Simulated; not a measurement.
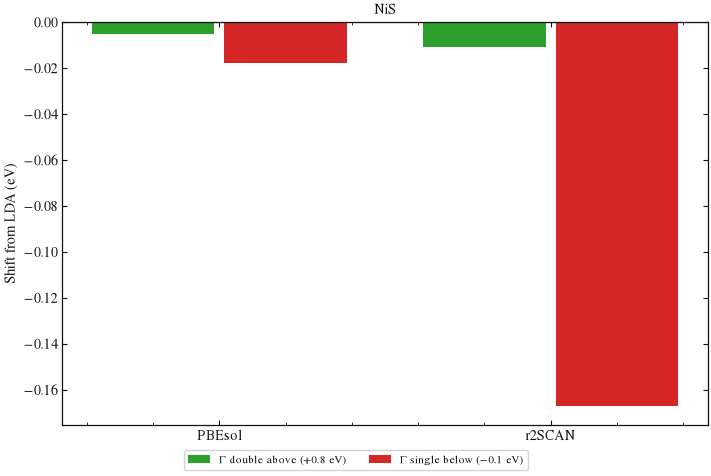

Levels near the Fermi level of NiS, space group R3m, 6 atoms in the primitive cell (a = 9.619 Å, c = 3.150 Å (hexagonal axes)), a metal, by three methods on one cell, as shifts from LDA. Each level is counted from the Fermi level of its run and named by k point, degeneracy (spin aside) and side; the legend gives its LDA energy. The cell is at −12 GPa in LDA.

Which method departs most from LDA, and how?

r2SCAN: it moves Γ double above by −0.01 eV and Γ single below by −0.17 eV. At these levels the other method stays within 0.02 eV of LDA.

| method | Γ double above (eV) | Γ single below (eV) |
| --- | --- | --- |
| LDA | 0.76 | −0.15 |
| PBEsol | 0.76 | −0.16 |
| r2SCAN | 0.75 | −0.31 |

Settings. LDA: all-electron LAPW, 9×9×9 k mesh, Fermi-Dirac smearing of 0.05 eV. PBEsol: all-electron LAPW, 9×9×9 k mesh, Fermi-Dirac smearing of 0.05 eV. r2SCAN: all-electron LAPW, 9×9×9 k mesh, Fermi-Dirac smearing of 0.05 eV. No run carries moments or holds spin-orbit coupling.

The Fermi levels are those of this mesh and smearing.

Wall-clock times with 6 atoms in the input: LDA band structure, 8.3 min; PBEsol band structure, 10 min; r2SCAN band structure, 10 min. They ran on 4 threads of AMD EPYC (Zen 3). Each time covers all that its run computed. The hosts were shared with other jobs. The program was a development build.
